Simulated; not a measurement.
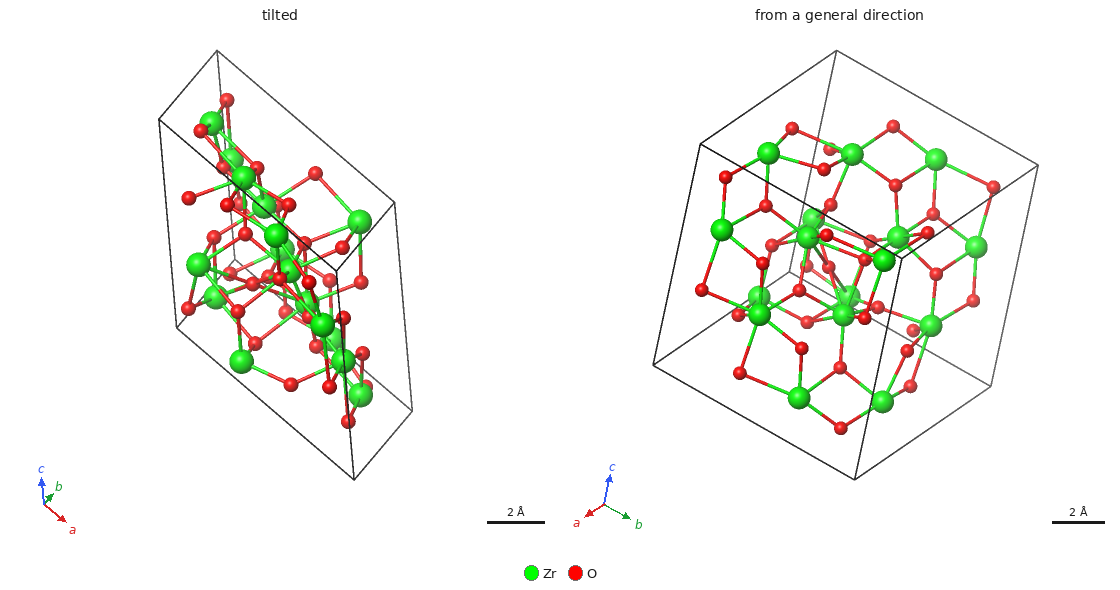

The figure gives a ball-and-stick picture of the atoms, viewed slightly off an axis and from a general direction. The supercell is drawn as a box. The host is ZrO$_{2}$, in a cell of 48 sites, and the cell is neutral.

> Name the defect and give its surroundings.

An interstitial oxygen atom. It is bonded to four Zr in a square planar arrangement at about 2.4 Å. Some metal-metal contacts may not be counted.

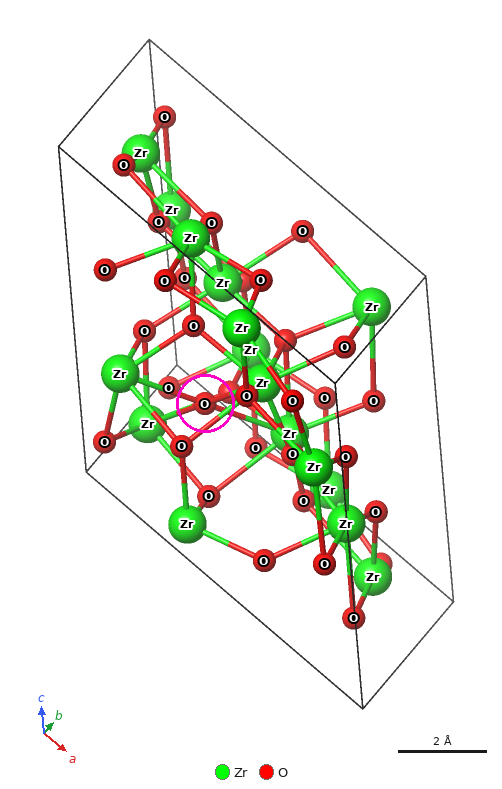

The same cell with a ring at the defect's site.

The atoms were relaxed in the host's cell with the program, DFT PBE, scalar-relativistic, plane waves, PAW.

Run time: a run of the PBE relaxation behind this needed 1.9 min of wall time on 4 threads of Intel Xeon Platinum 8581C (Emerald Rapids). Shared machine; development build.
